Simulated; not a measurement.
# Nudged elastic band of Al₄Ga₄P₈F (charge −1) (part 2 of 2)

The same run, continued: Al₄Ga₄P₈F (defect cell, 17 atoms in the cell, total charge −1); DFT PBE, scalar-relativistic, plane waves, PAW, no spin polarisation; cutoff 420 eV, 3×3×3 k-mesh, Gaussian smearing of 0.02 eV. The structure derives from a Materials Project entry. It belongs to a series of runs on one base structure; here: climbing-image band for the jump of F by 0.95 A.

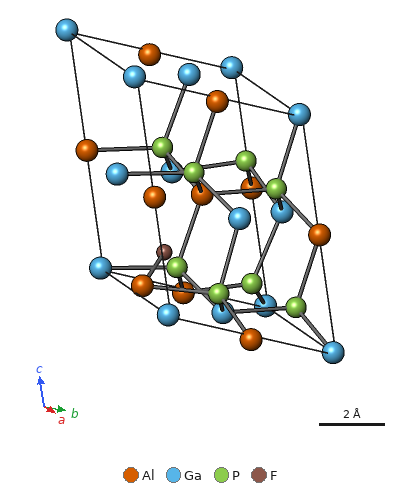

Figure 1. The structure as given in the input (ball-and-stick view of the cell of the calculation, seen slightly off an axis). An atom can appear more than once, as a periodic image.

Output, continued
```
  k-point 2: bands = ["-15.8418", "-8.4151", "-8.4001", "-8.3948", "-8.3905", "-8.3844", "-8.3718", "-8.3668", "-8.3464", "-8.3415", "-8.3369", "-8.3315", "-8.3182", "-8.2977", "-8.2888", "-8.2870", "-8.2862", "-8.2804", "-8.2799", "-8.2743", "-8.2710", "-5.4758", "-4.6880", "-4.0914", "-3.9589", "-3.8210", "-3.6819", "-3.6210", "-3.4972", "-0.0882", "0.0228", "0.0953", "0.3232", "0.4409", "0.8227", "1.2550", "1.9351", "1.9431", "2.6084", "3.1237", "3.1685", "3.4715", "3.6613", "3.7904", "3.8608", "3.9261", "4.2578", "4.2793", "4.6223", "4.7155", "4.9989", "5.0668", "5.4115", "5.4666", "5.8285", "5.8602", "7.9041", "8.0894", "8.2284", "8.4039", "8.5530", "8.8506", "9.1055", "9.3638", "9.5206", "9.7278", "10.5726", "10.5851", "10.6682", "10.6824", "10.7844", "10.9361", "11.0470"]
  k-point 13: bands = ["-15.8418", "-8.4221", "-8.3967", "-8.3925", "-8.3917", "-8.3917", "-8.3738", "-8.3738", "-8.3403", "-8.3370", "-8.3370", "-8.3332", "-8.3098", "-8.2956", "-8.2904", "-8.2894", "-8.2894", "-8.2771", "-8.2766", "-8.2766", "-8.2682", "-5.3680", "-4.3418", "-4.3418", "-4.3063", "-4.1182", "-3.8337", "-3.3246", "-3.3246", "-0.2508", "0.2327", "0.3097", "0.3097", "0.8677", "1.1037", "1.4112", "1.8857", "1.8857", "2.7857", "2.8068", "3.2915", "3.2915", "3.3018", "3.6264", "3.6264", "3.6278", "3.9914", "4.4386", "4.4387", "4.5636", "4.9989", "5.0549", "5.0549", "5.0960", "5.7023", "5.7023", "7.9666", "8.9948", "9.0566", "9.0566", "9.1794", "9.3661", "9.3661", "9.4255", "9.4353", "9.7377", "10.0089", "10.8296", "10.8963", "10.8963", "11.1223", "11.2473", "11.3823"]
this run last wrote the band of iteration 3 to [file]
--- NEB band (7 images, 3 band iterations, 136 SCF iterations) ---
  forward barrier  = 0.263315 eV
  backward barrier = 0.263315 eV
  lagrangian_above_aufbau_ev (what the smearing adds, to first order; not taken off the barriers): saddle image -0.000000 eV, end points -0.000000 and -0.000000 eV
  climbing image's point = of an order that was not read
  energies are F+E_penalty+E_count in eV, relative to image 0
  image     s (Å)  Δ vs image 0  max|band force component| (eV/Å)
      0    0.0000      0.000000                                 —
      1    0.2542      0.076096                          1.825e-2
      2    0.5086      0.217090                          3.345e-2
  *   3    0.7630      0.263315                          2.021e-2
      4    1.0173      0.217090                          3.346e-2
      5    1.2717      0.076096                          1.825e-2
      6    1.5259      0.000000                                 —
  climbing-image geometry (image 3):
  cell:  # Å, volume = 334.0683 Å³
    - [3.8960751494, 3.8960751494, -5.5019999418]
    - [-3.8960751494, 3.8960751494, 5.5019999418]
    - [3.8960751494, -3.8960751494, 5.5019999418]
  atoms:
    - { symbol: Al, position: [0.50000492859902, 0.4843189658252878, 0.4843234429211015] }
    - { symbol: Al, position: [0.5000048848179541, 0.015686056681614352, 0.015681531998460146] }
    - { symbol: Al, position: [-1.7776119928814005e-7, -9.065565681476428e-8, 0.49999989293262737] }
    - { symbol: Al, position: [3.3479146069326227e-7, 0.5000001350798733, 1.1668262242525707e-7] }
    - { symbol: Ga, position: [-0.00343530381206171, -0.001717670512821562, -0.0017176468822512104] }
    - { symbol: Ga, position: [0.0034284972184056035, 0.5017142784942977, 0.50171422931261] }
    - { symbol: Ga, position: [0.4999995936980497, 0.5017121154747634, -0.0017225691316312703] }
    - { symbol: Ga, position: [0.499999519143503, -0.001712584816152597, 0.5017221475051638] }
    - { symbol: P, position: [0.762435700523447, 0.37511333816845127, 0.6375495242502305] }
    - { symbol: P, position: [0.7441521190223414, 0.8803562858520197, 0.12451592668093803] }
    - { symbol: P, position: [0.25583842799116807, 0.8803555824792246, 0.6362038202825231] }
    - { symbol: P, position: [0.23757153014808902, 0.3751115726583249, 0.11268080064093779] }
    - { symbol: P, position: [0.255838432396631, 0.37548288228145893, 0.6196346725578179] }
    - { symbol: P, position: [0.23757145136483288, 0.8624598537057255, 0.1248907069472664] }
    - { symbol: P, position: [0.7441521969401255, 0.8637959183363595, 0.6196362321378335] }
    - { symbol: P, position: [0.762435785484166, 0.3873224192158556, 0.12488614803301387] }
    - { symbol: F, position: [0.5000263682340658, 0.250013086131374, 0.25001316773073623] }
```

The last band as extended XYZ (Å, eV, eV/Å)
```
17
Lattice="3.8961 3.8961 -5.5020 -3.8961 3.8961 5.5020 3.8961 -3.8961 5.5020" Properties=species:S:1:pos:R:3:forces:R:3 image=0 energy=-24135.76416
Al    1.9523    1.9438    2.7078    0.0000   0.0001  -0.0011
Al    1.9521    1.9439   -2.3143    0.0001  -0.0002   0.0009
Al    1.9524   -1.9522    2.7977   -0.0001   0.0000   0.0002
Al   -1.9441    1.9439    2.5513    0.0001   0.0001  -0.0002
Ga    0.0386   -0.1068    0.0137    0.0002   0.0006   0.0006
Ga   -0.0299    0.0985    5.5154   -0.0005  -0.0009   0.0008
Ga    0.0386    3.9944    0.0137    0.0002  -0.0006   0.0006
Ga    3.8661   -0.1068    0.0134   -0.0004   0.0007   0.0009
P     3.8861    1.9438    1.2987   -0.0001   0.0001  -0.0006
P    -0.0765    5.8399    1.5535    0.0002   0.0002  -0.0001
P     0.0851    1.9439    7.0553   -0.0003   0.0001   0.0001
P     0.0181    1.9438    1.2992    0.0001   0.0000  -0.0011
P     1.9525    0.0365    4.1428    0.0000   0.0005   0.0000
P    -1.9438    3.6309    4.0621   -0.0001  -0.0005  -0.0003
P     1.9524    3.8512    4.1427    0.0001  -0.0005   0.0001
P     1.9523    4.1529   -1.4398   -0.0002   0.0005  -0.0004
F     1.9514    1.9439   -0.4726    0.0007  -0.0001  -0.0002
17
Lattice="3.8961 3.8961 -5.5020 -3.8961 3.8961 5.5020 3.8961 -3.8961 5.5020" Properties=species:S:1:pos:R:3:forces:R:3 image=1 energy=-24135.68806
Al    1.9508    1.9452    2.6654   -0.0002   0.0001   0.0846
Al    1.9508    1.9453   -2.3593    0.0001  -0.0001   0.2698
Al    1.9508   -1.9508    2.7462   -0.0001  -0.0001   0.0091
Al   -1.9452    1.9452    2.6543    0.0002   0.0002  -0.1162
Ga    0.0086   -0.0654    0.0084    0.0097  -0.0782   0.0137
Ga   -0.0030    0.0598    5.5105   -0.0098   0.0781   0.0137
Ga    0.0086    3.9559    0.0084    0.0097   0.0781   0.0138
Ga    3.8931   -0.0654    0.0085   -0.0098  -0.0781   0.0136
P     3.9329    1.9452    1.3348   -0.0833   0.0000  -0.0465
P    -0.0826    5.8413    1.5044   -0.0345   0.0001   0.0839
P     0.0882    1.9452    7.0064    0.0345   0.0001   0.0840
P    -0.0312    1.9453    1.3348    0.0833  -0.0001  -0.0464
P     1.9508    0.0306    4.0990    0.0002  -0.0175   0.0435
P    -1.9452    3.6872    4.1033   -0.0001  -0.1461  -0.0390
P     1.9508    3.8599    4.0990    0.0002   0.0175   0.0436
P     1.9509    4.0994   -1.3987    0.0000   0.1459  -0.0390
F     1.9508    1.9453   -0.3611    0.0001   0.0000  -0.3862
17
Lattice="3.8961 3.8961 -5.5020 -3.8961 3.8961 5.5020 3.8961 -3.8961 5.5020" Properties=species:S:1:pos:R:3:forces:R:3 image=2 energy=-24135.54707
Al    1.9495    1.9466    2.6273   -0.0002   0.0000   0.0940
Al    1.9494    1.9467   -2.4689    0.0000  -0.0002   0.1380
Al    1.9494   -1.9494    2.7456    0.0000   0.0000   0.0003
Al   -1.9466    1.9466    2.7088    0.0001   0.0002  -0.0804
Ga   -0.0031   -0.0374    0.0038    0.0215  -0.0285   0.0107
Ga    0.0059    0.0346    5.5058   -0.0217   0.0284   0.0106
Ga   -0.0031    3.9306    0.0037    0.0215   0.0284   0.0108
Ga    3.9020   -0.0374    0.0038   -0.0217  -0.0285   0.0106
P     3.9627    1.9466    1.3577   -0.0558   0.0000  -0.0284
P    -0.0636    5.8427    1.4661   -0.0385   0.0002   0.0577
P     0.0664    1.9466    6.9681    0.0385   0.0002   0.0579
P    -0.0638    1.9466    1.3577    0.0558   0.0000  -0.0284
P     1.9494    0.0361    4.0830    0.0002  -0.0084   0.0299
P    -1.9466    3.7461    4.1151    0.0000  -0.0917  -0.0145
P     1.9494    3.8572    4.0831    0.0002   0.0084   0.0300
P     1.9494    4.0433   -1.3869    0.0000   0.0917  -0.0145
F     1.9494    1.9467   -0.1857    0.0000  -0.0001  -0.2841
17
Lattice="3.8961 3.8961 -5.5020 -3.8961 3.8961 5.5020 3.8961 -3.8961 5.5020" Properties=species:S:1:pos:R:3:forces:R:3 image=4 energy=-24135.54707
Al    1.9467    1.9494    2.4689   -0.0002   0.0000  -0.1379
Al    1.9466    1.9495   -2.6273    0.0000  -0.0002  -0.0940
Al    1.9466   -1.9466    2.7564    0.0000   0.0000  -0.0003
Al   -1.9494    1.9494    2.7932    0.0002   0.0001   0.0804
Ga   -0.0374   -0.0031   -0.0038   -0.0285   0.0215  -0.0107
Ga    0.0346    0.0059    5.4982    0.0284  -0.0217  -0.0106
Ga   -0.0374    3.9020   -0.0038   -0.0285  -0.0217  -0.0106
Ga    3.9306   -0.0031   -0.0037    0.0284   0.0215  -0.0108
P     4.0433    1.9494    1.3869    0.0917   0.0000   0.0145
P    -0.0389    5.8455    1.4189    0.0084   0.0002  -0.0300
P     0.0361    1.9494    6.9210   -0.0084   0.0002  -0.0299
P    -0.1500    1.9494    1.3869   -0.0917   0.0000   0.0145
P     1.9466    0.0664    4.0359    0.0002   0.0385  -0.0579
P    -1.9494    3.8323    4.1443    0.0000   0.0558   0.0284
P     1.9466    3.8324    4.0359    0.0002  -0.0385  -0.0577
P     1.9466    3.9627   -1.3577    0.0000  -0.0558   0.0284
F     1.9467    1.9494    0.1857   -0.0001   0.0000   0.2841
17
Lattice="3.8961 3.8961 -5.5020 -3.8961 3.8961 5.5020 3.8961 -3.8961 5.5020" Properties=species:S:1:pos:R:3:forces:R:3 image=5 energy=-24135.68806
Al    1.9453    1.9508    2.3593   -0.0001   0.0001  -0.2698
Al    1.9452    1.9508   -2.6654    0.0001  -0.0002  -0.0846
Al    1.9452   -1.9452    2.7558   -0.0001  -0.0001  -0.0091
Al   -1.9508    1.9508    2.8477    0.0002   0.0002   0.1162
Ga   -0.0654    0.0086   -0.0084   -0.0782   0.0097  -0.0137
Ga    0.0598   -0.0030    5.4935    0.0781  -0.0098  -0.0137
Ga   -0.0654    3.8931   -0.0085   -0.0781  -0.0098  -0.0136
Ga    3.9559    0.0086   -0.0084    0.0781   0.0097  -0.0138
P     4.0994    1.9509    1.3987    0.1459   0.0000   0.0390
P    -0.0362    5.8469    1.4030    0.0175   0.0002  -0.0436
P     0.0306    1.9508    6.9050   -0.0175   0.0002  -0.0435
P    -0.2089    1.9509    1.3987   -0.1461  -0.0001   0.0390
P     1.9452    0.0882    3.9976    0.0001   0.0345  -0.0840
P    -1.9508    3.8649    4.1672   -0.0001   0.0833   0.0464
P     1.9452    3.8135    3.9976    0.0001  -0.0345  -0.0839
P     1.9452    3.9329   -1.3348    0.0000  -0.0833   0.0465
F     1.9453    1.9508    0.3611    0.0000   0.0001   0.3862
17
Lattice="3.8961 3.8961 -5.5020 -3.8961 3.8961 5.5020 3.8961 -3.8961 5.5020" Properties=species:S:1:pos:R:3:forces:R:3 image=6 energy=-24135.76416
Al    1.9439    1.9521    2.3143   -0.0002   0.0001  -0.0009
Al    1.9438    1.9523   -2.7078    0.0001   0.0000   0.0011
Al    1.9438   -1.9437    2.7043    0.0000  -0.0001  -0.0002
Al   -1.9522    1.9520    2.9507    0.0001   0.0001   0.0002
Ga   -0.1068    0.0386   -0.0137    0.0006   0.0002  -0.0006
Ga    0.0985   -0.0299    5.4886   -0.0009  -0.0005  -0.0008
Ga   -0.1068    3.8661   -0.0134    0.0007  -0.0004  -0.0009
Ga    3.9944    0.0386   -0.0137   -0.0006   0.0002  -0.0006
P     4.1529    1.9523    1.4398    0.0005  -0.0002   0.0004
P    -0.0449    5.8485    1.3593   -0.0005   0.0001  -0.0001
P     0.0365    1.9525    6.8612    0.0005   0.0000   0.0000
P    -0.2652    1.9523    1.4399   -0.0005  -0.0001   0.0003
P     1.9439    0.0851    3.9487    0.0002  -0.0003  -0.0001
P    -1.9522    3.9142    4.2028    0.0000   0.0001   0.0011
P     1.9438    3.8195    3.9485    0.0002   0.0002   0.0001
P     1.9438    3.8861   -1.2987    0.0001  -0.0001   0.0006
F     1.9439    1.9514    0.4726   -0.0001   0.0007   0.0002
```

The run was set up as follows.

Input file
```yaml
crystal:
  lattice:
    - [3.8960751494, 3.8960751494, -5.5019999418]
    - [-3.8960751494, 3.8960751494, 5.5019999418]
    - [3.8960751494, -3.8960751494, 5.5019999418]
  atoms:
    - { symbol: Al, position: [0.5000021322, 0.4955328309, 0.4966161063] }
    - { symbol: Al, position: [0.4999978678, 0.0391529885, 0.0402100896] }
    - { symbol: Al, position: [1.60052e-05, 0.0037049153, 0.5047977291] }
    - { symbol: Al, position: [-2.56379e-05, 0.4813119971, -0.0176394792] }
    - { symbol: Ga, position: [-0.0087542415, -0.0124560488, 0.0061948935] }
    - { symbol: Ga, position: [0.0088032358, 0.5138566925, 0.49738443] }
    - { symbol: Ga, position: [0.5175776869, 0.5138711787, 0.0062011195] }
    - { symbol: Ga, position: [0.4824468441, -0.0124960287, 0.4973697754] }
    - { symbol: P, position: [0.7481799014, 0.3674780043, 0.6167370544] }
    - { symbol: P, position: [0.7396365206, 0.890634494, 0.1313523328] }
    - { symbol: P, position: [0.2603819208, 0.8906190462, 0.6520713735] }
    - { symbol: P, position: [0.2517866577, 0.3675230234, 0.1203884808] }
    - { symbol: P, position: [0.2552469115, 0.381157366, 0.6270444205] }
    - { symbol: P, position: [0.2165112508, 0.8351164436, 0.119687287] }
    - { symbol: P, position: [0.7448036856, 0.8707168088, 0.6270372941] }
    - { symbol: P, position: [0.7835160241, 0.4021182484, 0.1197037643] }
    - { symbol: F, position: [0.4998975237, 0.2065202582, 0.207482702] }
total_charge: -1
basis:
  ecutwfc: 420
  xc_grid: 2
kpoints:
  mp_grid: { grid: [3, 3, 3], shift: [0.0, 0.0, 0.0] }
hamiltonian:
  xc: pbe
scf:
  occupations: { method: gaussian, width: 0.02 }
output:
  forces: true
neb:
  images: 5
  f_tol: 0.05
  max_iterations: 70
  order_check: false
  final_atoms:
    - { symbol: Al, position: [0.4999978678, 0.4608448793, 0.4597877782] }
    - { symbol: Al, position: [0.5000021322, 0.0044693013, 0.0033860259] }
    - { symbol: Al, position: [1.60052e-05, -0.0036889101, 0.4952182761] }
    - { symbol: Al, position: [-2.56379e-05, 0.518662365, 0.0176138413] }
    - { symbol: Ga, position: [-0.0087542415, 0.0037018073, -0.014949135] }
    - { symbol: Ga, position: [0.0088032358, 0.4949465433, 0.5114188058] }
    - { symbol: Ga, position: [0.4824468441, 0.4949428728, -0.0149229312] }
    - { symbol: Ga, position: [0.5175776869, 0.0037065082, 0.5113765675] }
    - { symbol: P, position: [0.7835160241, 0.3813977757, 0.6638122599] }
    - { symbol: P, position: [0.7448036856, 0.8740868768, 0.1177663915] }
    - { symbol: P, position: [0.2552469115, 0.8740895455, 0.6282024911] }
    - { symbol: P, position: [0.2165112508, 0.3813948072, 0.0968239638] }
    - { symbol: P, position: [0.2603819208, 0.3697628746, 0.6083105474] }
    - { symbol: P, position: [0.2517866577, 0.8842636343, 0.1313981768] }
    - { symbol: P, position: [0.7396365206, 0.8490020266, 0.6082841878] }
    - { symbol: P, position: [0.7481799014, 0.3807018971, 0.131442847] }
    - { symbol: F, position: [0.4998975237, 0.2933772655, 0.2924148217] }
```

Run as:
```bash
dft run input.yaml --threads 4 --pin off --max-ram 10240MiB --backend cpu --events-out ev --progress --plain --runs-dir out
```

Key numbers

| quantity | value |
| --- | --- |
| outcome | converged |
| highest image above the start | 0.263 eV |
| highest image above the end | 0.263 eV |
| electrons treated | 112 |
| hardware | 4 threads of Oxide Virtual Turin-like (Zen 5), 32 GiB of memory available, shared host |
| wall time | 4 min (CPU time 11 min) |
| peak memory | 2.2 GiB |

Notes

The cell is charged and computed with a neutralising background, so its energy and pressure depend on the cell and aren't those of a real crystal. The order of the saddle point was not checked.
